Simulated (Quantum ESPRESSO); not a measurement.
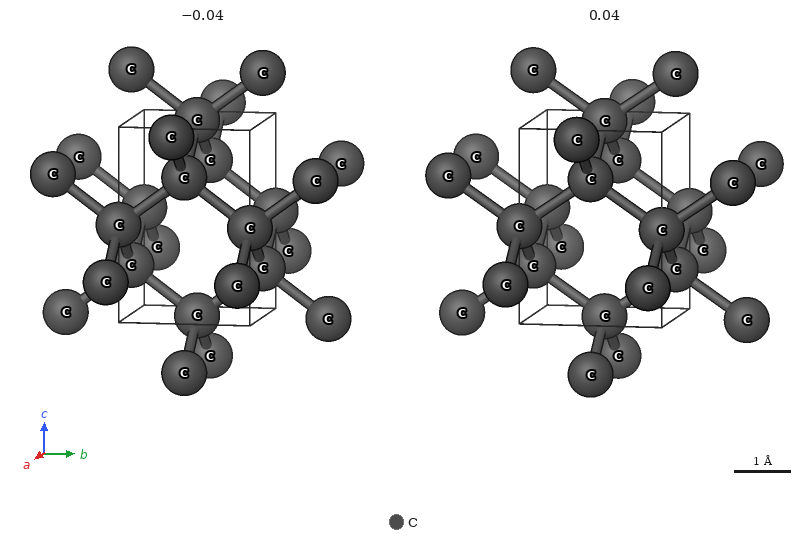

Crystalline C (set up in I4_1/amd), held at several strains, with the atoms relaxed (per unit of the tabulated number the cell is strained by 1.0 along b, 1.0 along a). The picture shows the first and the last member. A ball-and-stick model of the conventional cell (2 times the calculation's cell), seen slightly off an axis. Lengths and directions refer to the drawn axes.

Computed with Quantum ESPRESSO 7.5: PBE, SSSP 1.3 efficiency PBE. Set-up: plane-wave cutoff 748.3 eV; k-point mesh 13 × 13 × 13; occupations fermi-dirac; smearing width 0.05 eV; no spin polarisation.

```csv
strain,energy (meV/atom)
−0.04,79.89
−0.02,20.86
−0.01,?
0,0.00
0.01,2.51
0.02,12.95
0.04,55.74
```

Q: One row is withheld. What does the calculation give there?

A: A parabola through three neighbouring rows (−0.02, 0, 0.01) gives, with Lagrange weights, (0.3333)(20.86) + (1.0000)(0.00) + (−0.3333)(2.51) = 6.12 meV/atom. The calculation gives 5.94 meV/atom. The estimate is 0.18 meV/atom too high. From the first member to the last: C–C 1.504 → 1.586 Å.

The whole series:

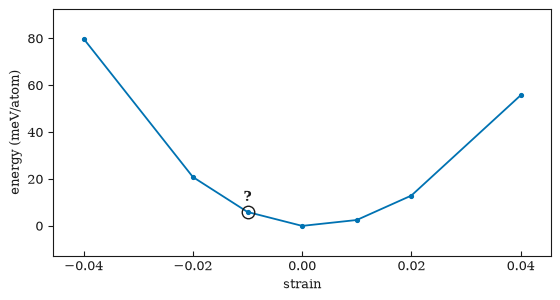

Whether another phase lies lower wasn't checked.

Cost: 7 timed runs behind this (PBE relaxation; inputs of 2 atoms) needed 5.6 to 12 s of wall time each (median 12 s), on one thread of Arm Neoverse V1. Launch command: `OMP_NUM_THREADS=1 pw.x -in pw.in > pw.out`. The hosts were shared with other jobs, which can slow a run.
